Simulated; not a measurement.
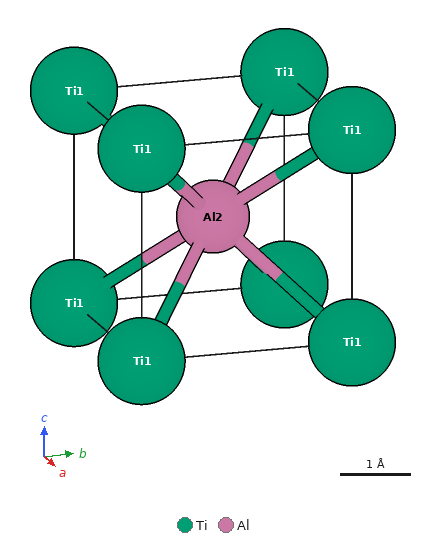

Fig. 1: The input geometry of run 1 (ball-and-stick view of the cell of the calculation, seen slightly off an axis; atoms are numbered from 1 in the order of the input). An atom can appear more than once, as a periodic image.

## What a change does: geometry relaxation on TiAl

System: TiAl (Pm-3m, 2 atoms in the cell).
Method of run 1: Kohn-Sham DFT of a periodic cell, B3LYP, built-in PAW, no spin polarisation.

The structure derives from a Materials Project entry. Text and figures count atoms from 1; the logs count them from 0 in places.

Input file, run 1:
```yaml
crystal:
  lattice:
    - [3.179064, 0.0, 0.0]
    - [0.0, 3.179064, 0.0]
    - [0.0, 0.0, 3.179064]
  atoms:
    - { symbol: Ti, position: [0.0, 0.0, 0.0] }
    - { symbol: Al, position: [0.5, 0.5, 0.5] }
hamiltonian:
  xc: b3lyp
  pseudopotentials: { kind: paw }
kpoints:
  mp_grid: { grid: [4, 4, 4] }
scf:
  occupations: { method: fermi_dirac, width: 0.05 }
output:
  forces: true
  stress: true
  eigenvalues: true
  write_density: true
  write_potential: true
  elf: true
  volumetric_format: npy
relax:
  f_tol: 0.01
  max_steps: 40
  cell: { stress_tol: 0.05 }
```

Hardware: 1 × NVIDIA H100 80GB HBM3, 2 threads of AMD EPYC (Zen 3), 1656 GiB of memory available, shared host.

Output, shortened to warnings, some set-up lines, iterations and results (run 1):
```
Basis set: ecut = 420 eV, 619 PW (Γ), exchange–correlation on 48×48×48 points (8 copies of the dense FFT grid, shifted against one another)
Symmetry: 48 space group operations
k-points: 10 of 64
Initial density: superposition of atomic densities (neutral atoms: chi_scale 0, normalization atom), corrected by the library's trained network
[...]
SCF iter   1: F=—  HF=-3045.452105 eV  |F-HF|=—  |Δ(HF+E_count)|=         —  Δρ=1.15e-2  dr2=5.47e-2  ethr=1.77e-3  ⟨swp⟩=5.8  Hψ=496  notcnv=0
SCF iter   2: F=—  HF=-3045.445064 eV  |F-HF|=—  |Δ(HF+E_count)|=   7.04e-3  Δρ=7.39e-3  dr2=2.47e-2  ethr=3.65e-4  ⟨swp⟩=2.2  Hψ=239  notcnv=0  defer=1
SCF iter   3: F=—  HF=-3045.441919 eV  |F-HF|=—  |Δ(HF+E_count)|=   3.15e-3  Δρ=1.26e-3  dr2=7.77e-4  ethr=5.14e-6  ⟨swp⟩=3.2  Hψ=534  notcnv=0
SCF iter   4: F=—  HF=-3045.441800 eV  |F-HF|=—  |Δ(HF+E_count)|=   1.19e-4  Δρ=4.23e-4  dr2=7.52e-5  ethr=5.14e-6  ⟨swp⟩=2.7  Hψ=212  notcnv=0
SCF iter   5: F=—  HF=-3045.441813 eV  |F-HF|=—  |Δ(HF+E_count)|=   1.33e-5  Δρ=2.00e-4  dr2=1.93e-5  ethr=5.01e-7  ⟨swp⟩=4.4  Hψ=271  notcnv=0
[... 86 lines ...]
SCF 11 converged in 6 iterations: F = -3046.181408 eV  dr2 = 1.34e-11
SCF iter   1: F=—  HF=-3046.181409 eV  |F-HF|=—  |Δ(HF+E_count)|=         —  Δρ=2.29e-7  dr2=1.80e-11  ethr=2.15e-11  ⟨swp⟩=13.0  Hψ=578  notcnv=0
SCF iter   2: F=-3046.181409 eV  HF=-3046.181409 eV  |F-HF|=1.00e-11  |Δ(HF+E_count)|=  1.14e-11  Δρ=8.26e-8  dr2=7.59e-13  ethr=1.00e-12  ⟨swp⟩=2.0  Hψ=196  notcnv=0
SCF 12 converged in 2 iterations: F = -3046.181409 eV  dr2 = 7.59e-13
relax step   4: F+E_penalty+E_count = -3046.18140860 eV  Δ(F+E_penalty+E_count) = -9.833e-5 eV  max|allowed force component| = 7.642e-31 eV/Å  Δτ_max = 0.0000 Å  P = -0.012 …
basis re-selected at this cell: Δ(F+E_penalty+E_count) = -9.833e-5 eV, ΔP = +0.007 GPa vs the last step (what re-selecting the basis moved, of the pressure what is left beyond the Pulay correction that the steps carried, after the strain that the cell walked since its last selection, with what the …
hybrid SCF converged: 2 outer / 8 inner (+0 warm-up), last move |dexx| = 2.40e-12 eV, tail = 2.24e-12 eV
Stability not checked: this state was not tested for a lower state beside it, because the functional holds exact exchange (a hybrid, or Hartree-Fock), whose exchange loop this test does not read (fock_operator; see scf.lower_state_search)
Free energy (F): -3046.181409 eV
Frozen-core exchange: fock
Harris-Foulkes:  -3046.181409 eV  (|F-HF|=1.00e-11)
Internal energy: -3046.170131 eV  (E = F + TS)
E sigma→0 (E₀):  -3046.175770 eV
Entropy (-TS):   -0.011277 eV (-5.639 meV/atom)
Fermi energy:    11.577366 eV
--- Per-component energies (eV) ---
  E_band       = -194.117174
  E_kinetic    = 295.772262
  E_local      = -1022.476771  (includes V_loc(G=0)·N_el)
  E_nonlocal   = 17.891715
  E_hartree    = 432.394692
  E_xc         = -111.800498
  E_vxc        = -122.402179  (∫ρ·V_xc dr)
  E_exx        = -39.039083  (= α·E_x^exact, valence–valence)
  E_paw        = -1510.241553  (= ΣΔE_a)
  E_vpaw       = -149.613562  (= ΣTr[D̂ρ^β])
  E_aug_tail   = 0.000118  (compensation charges beyond the density's cutoff)
  E_ewald      = -1108.554917
  E_core_change = -0.116097  (= ΣΔE_core)
  E_smearing   = -0.011277  (= −TS)
  E_closure    = 0.000000  (closes the sum)
  Σ components = -3046.181409   (vs F -3046.181409, Δ=-4.55e-13)
--- Forces (eV/Å), atoms counted from 1 ---
  atom   1  Ti     0.00000000    -0.00000000    -0.00000000
  atom   2  Al    -0.00000000    -0.00000000    -0.00000000
  max |Σ_I F_I| component: 1.63e-30 eV/Å
--- Stress (GPa, compression-positive) ---
       -0.012211       0.000000      -0.000000
        0.000000      -0.012211       0.000000
       -0.000000       0.000000      -0.012211
  P = ⅓ Tr σ = -0.0122 GPa (-0.122 kbar)
--- Relaxed structure (3 steps of the walk, 3 accepted, 1 SCFs on fresh bases) ---
  F+E_penalty+E_count = -3046.18140860 eV   max|allowed force component| = 7.642e-31 eV/Å   (the final SCF, on the basis selected at the relaxed cell)
  cell:  # Å, volume = 32.5972 Å³
[...]
```

Run 2 used a changed input.

The two runs side by side:

```csv
quantity,run 1,run 2
outcome,converged,converged
free energy per atom (eV),−1523.0907,−1518.7116
"energy per atom, smearing taken to zero (eV)",−1523.0879,−1518.7072
gap on the mesh (eV),0.00,0.00
pressure (GPa),−0.01,−0.01
volume per atom (Å³),16.30,15.92
largest force (eV/Å),0.000,0.000
irreducible k-points,10,10
wall time (shared host),100 s,80 s
```

What was changed in the input?

The change (lines with − go, lines with + come):
```diff
-  xc: b3lyp
+  xc: hse06
```

The total energies belong to different methods, so their difference says nothing on which is more stable or more accurate. The volume per atom goes from 16.30 to 15.92 Å³. The functional changes from b3lyp to HSE06.

Output, shortened to warnings, some set-up lines, iterations and results (run 2):
```
Basis set: ecut = 420 eV, 619 PW (Γ), exchange–correlation on 48×48×48 points (8 copies of the dense FFT grid, shifted against one another)
Symmetry: 48 space group operations
k-points: 10 of 64
Initial density: superposition of atomic densities (neutral atoms: chi_scale 0, normalization atom), corrected by the library's trained network
[...]
SCF iter   1: F=—  HF=-3037.711528 eV  |F-HF|=—  |Δ(HF+E_count)|=         —  Δρ=1.89e-3  dr2=7.31e-4  ethr=1.77e-3  ⟨swp⟩=6.4  Hψ=514  notcnv=0
SCF iter   2: F=—  HF=-3037.711827 eV  |F-HF|=—  |Δ(HF+E_count)|=   2.99e-4  Δρ=9.00e-4  dr2=1.39e-4  ethr=4.87e-6  ⟨swp⟩=3.5  Hψ=293  notcnv=0
SCF iter   3: F=—  HF=-3037.711903 eV  |F-HF|=—  |Δ(HF+E_count)|=   7.66e-5  Δρ=1.12e-4  dr2=1.85e-6  ethr=1.47e-8  ⟨swp⟩=4.6  Hψ=507  notcnv=0
SCF iter   4: F=—  HF=-3037.711905 eV  |F-HF|=—  |Δ(HF+E_count)|=   1.33e-6  Δρ=8.90e-6  dr2=2.89e-8  ethr=1.24e-8  ⟨swp⟩=2.0  Hψ=202  notcnv=0
SCF iter   5: F=—  HF=-3037.711905 eV  |F-HF|=—  |Δ(HF+E_count)|=   2.06e-9  Δρ=3.32e-6  dr2=4.35e-9  ethr=1.93e-10  ⟨swp⟩=3.9  Hψ=290  notcnv=0
[... 73 lines ...]
SCF 12 converged in 6 iterations: F = -3037.423256 eV  dr2 = 1.27e-12
SCF iter   1: F=—  HF=-3037.423256 eV  |F-HF|=—  |Δ(HF+E_count)|=         —  Δρ=2.89e-7  dr2=3.24e-11  ethr=6.23e-12  ⟨swp⟩=12.5  Hψ=576  notcnv=0
SCF iter   2: F=-3037.423256 eV  HF=-3037.423256 eV  |F-HF|=9.09e-13  |Δ(HF+E_count)|=  2.27e-12  Δρ=1.17e-7  dr2=3.28e-12  ethr=1.00e-12  ⟨swp⟩=3.5  Hψ=218  notcnv=0
SCF 13 converged in 2 iterations: F = -3037.423256 eV  dr2 = 3.28e-12
relax step   4: F+E_penalty+E_count = -3037.42325613 eV  Δ(F+E_penalty+E_count) = +1.330e-4 eV  max|allowed force component| = 2.576e-31 eV/Å  Δτ_max = 0.0000 Å  P = -0.005 …
basis re-selected at this cell: Δ(F+E_penalty+E_count) = +1.330e-4 eV, ΔP = +0.005 GPa vs the last step (what re-selecting the basis moved, of the pressure what is left beyond the Pulay correction that the steps carried, after the strain that the cell walked since its last selection, with what the …
hybrid SCF converged: 2 outer / 8 inner (+0 warm-up), last move |dexx| = 7.80e-12 eV, tail = 7.73e-12 eV
Stability not checked: this state was not tested for a lower state beside it, because the functional holds exact exchange (a hybrid, or Hartree-Fock), whose exchange loop this test does not read (fock_operator; see scf.lower_state_search)
Free energy (F): -3037.423256 eV
Frozen-core exchange: fock
Harris-Foulkes:  -3037.423256 eV  (|F-HF|=9.09e-13)
Internal energy: -3037.405480 eV  (E = F + TS)
E sigma→0 (E₀):  -3037.414368 eV
Entropy (-TS):   -0.017776 eV (-8.888 meV/atom)
Fermi energy:    11.657911 eV
--- Per-component energies (eV) ---
  E_band       = -193.806244
  E_kinetic    = 296.522896
  E_local      = -1006.681253  (includes V_loc(G=0)·N_el)
  E_nonlocal   = 16.108446
  E_hartree    = 426.580179
  E_xc         = -112.171303
  E_vxc        = -122.471927  (∫ρ·V_xc dr)
  E_exx        = -42.938973  (= α·E_x^exact, valence–valence)
  E_paw        = -1497.321181  (= ΣΔE_a)
  E_vpaw       = -144.566882  (= ΣTr[D̂ρ^β])
  E_aug_tail   = 0.000123  (compensation charges beyond the density's cutoff)
  E_ewald      = -1117.287630
  E_core_change = -0.216786  (= ΣΔE_core)
  E_smearing   = -0.017776  (= −TS)
  E_closure    = 0.000000  (closes the sum)
  Σ components = -3037.423256   (vs F -3037.423256, Δ=0.00e0)
--- Forces (eV/Å), atoms counted from 1 ---
  atom   1  Ti     0.00000000     0.00000000     0.00000000
  atom   2  Al     0.00000000    -0.00000000     0.00000000
  max |Σ_I F_I| component: 6.00e-31 eV/Å
--- Stress (GPa, compression-positive) ---
       -0.005305      -0.000000       0.000000
       -0.000000      -0.005305       0.000000
        0.000000       0.000000      -0.005305
  P = ⅓ Tr σ = -0.0053 GPa (-0.053 kbar)
--- Relaxed structure (3 steps of the walk, 3 accepted, 1 SCFs on fresh bases) ---
  F+E_penalty+E_count = -3037.42325613 eV   max|allowed force component| = 2.576e-31 eV/Å   (the final SCF, on the basis selected at the relaxed cell)
  cell:  # Å, volume = 31.8389 Å³
[...]
```

For both runs: The k-point mesh may be coarse for a cell of this size, so the results may not be converged. For run 1: Points of doubt noted for this run: forces on files of another functional.
